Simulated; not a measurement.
A periodic structure is given below.

```cif
data_structure
_symmetry_space_group_name_H-M 'P 1'
_symmetry_Int_Tables_number 1
_cell_length_a 3.2554
_cell_length_b 3.2554
_cell_length_c 5.0180
_cell_angle_alpha 90.000
_cell_angle_beta 90.000
_cell_angle_gamma 120.000
_cell_volume 46.06
loop_
_atom_site_label
_atom_site_type_symbol
_atom_site_fract_x
_atom_site_fract_y
_atom_site_fract_z
_atom_site_occupancy
Al1 Al 0.33333 0.66667 0.00173 1
Al2 Al 0.66667 0.33333 0.50173 1
N1 N 0.33333 0.66667 0.38327 1
N2 N 0.66667 0.33333 0.88327 1
```

Q: Work out the structure from the coordinates.

A: The formula is AlN. The lattice is primitive hexagonal and the space group P6_3mc (No. 186). Its structure type: wurtzite. It has 4 atoms to the cell (2 Al, 2 N). The polyhedra are AlN4 tetrahedra; they share corners. Each Al atom is coordinated by four N in a tetrahedral arrangement at 1.91 to 1.97 Å. The coordination shell of N holds four Al in a tetrahedral arrangement at 1.91 to 1.97 Å. The bonds build a three-dimensional framework.

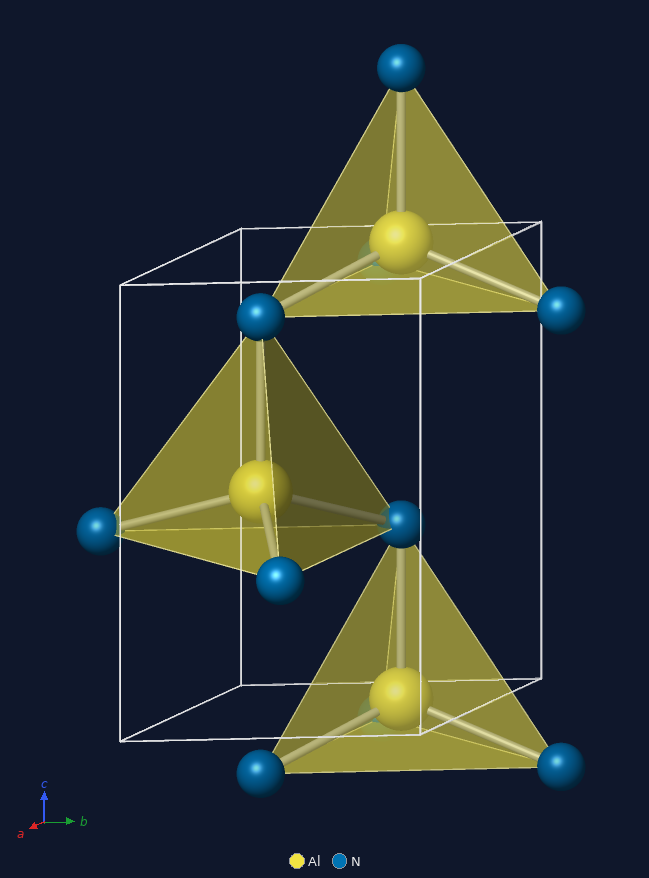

The figure gives a polyhedral picture of the atoms, viewed slightly off an axis. The wireframe shows the conventional unit cell. Some atoms of the next cells are drawn as well. Colours: aluminium yellow, nitrogen blue.

The model was built from a structure as deposited in the Crystallography Open Database. The cell was then strained or its atoms displaced on purpose. It was run through an electronic-structure code as a DFT input.

At this level of theory the run's own cell isn't at rest (stretched, at -13 GPa), so its distances can differ from those at equilibrium, the more so the softer the solid.

Cost: the PBE single point behind this (4 atoms in its input) took 1.6 s of wall time on 2 threads of AMD EPYC 7R43 (Zen 3), with a peak memory of 0.4 GiB. Launch command: `dft run input.yaml --threads 2 --pin off --max-ram 5120MiB --backend cpu --events-out ev --progress --plain --runs-dir out`. The host was shared, and the program was a development build.
